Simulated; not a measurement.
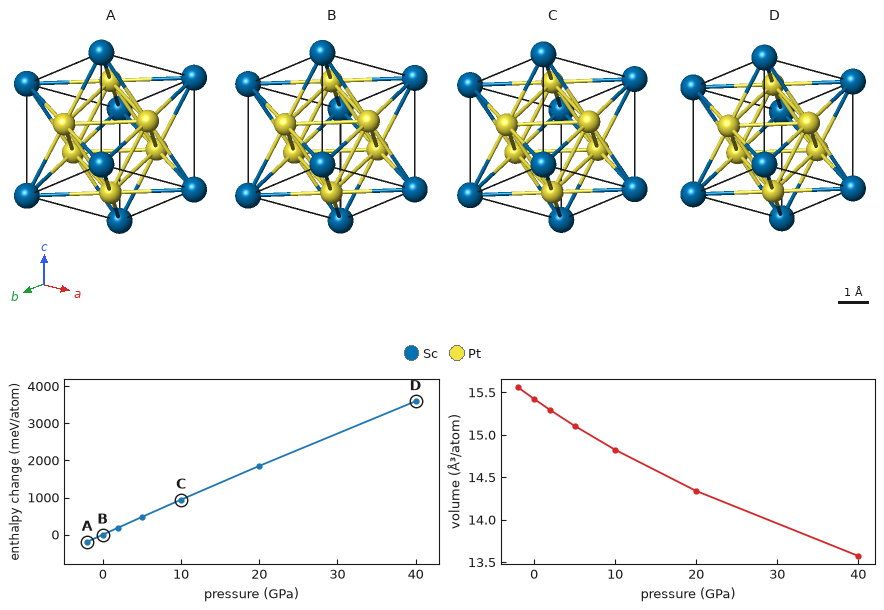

Members of a series of calculations on a crystal of ScPt3 (set up in Pm-3m), marked on the first curve. A ball-and-stick model of the cell of the calculation, seen from a free direction.

Theory: DFT PBEsol, scalar-relativistic, plane waves, PAW. Settings: plane-wave cutoff 420 eV; occupations gaussian; smearing width 0.1 eV; no spin polarisation. The k-mesh is chosen for each cell (10×10×10, 12×12×12).

### Describe the series.

The structure is relaxed at several pressures. A (pressure −2.0 GPa): enthalpy change −193 meV/atom, volume 15.56 Å³ per atom. B (pressure 0.0 GPa): enthalpy change 0.0 meV/atom, volume 15.42 Å³ per atom. C (pressure 10.0 GPa): enthalpy change 943 meV/atom, volume 14.83 Å³ per atom. D (pressure 40.0 GPa): enthalpy change 3596 meV/atom, volume 13.58 Å³ per atom. The rest compares A with D. The drawn cell changes as follows: a = b = c 3.963 → 3.787 Å (−4.5 %); the volume changes by −12.8 %. Near-neighbour distances before and after: Pt–Sc 2.802 → 2.678 Å, Pt–Pt 2.802 → 2.678 Å.

Cost: 7 of the runs behind this (inputs of 4 atoms) needed 6.6 to 34 s of wall time each (median 9.2 s), on one thread of AMD EPYC 9R45 (Zen 5) or Arm Neoverse V1. For example: PBEsol cell relaxation, 34 s. The hosts were shared with other jobs. The program was a development build.
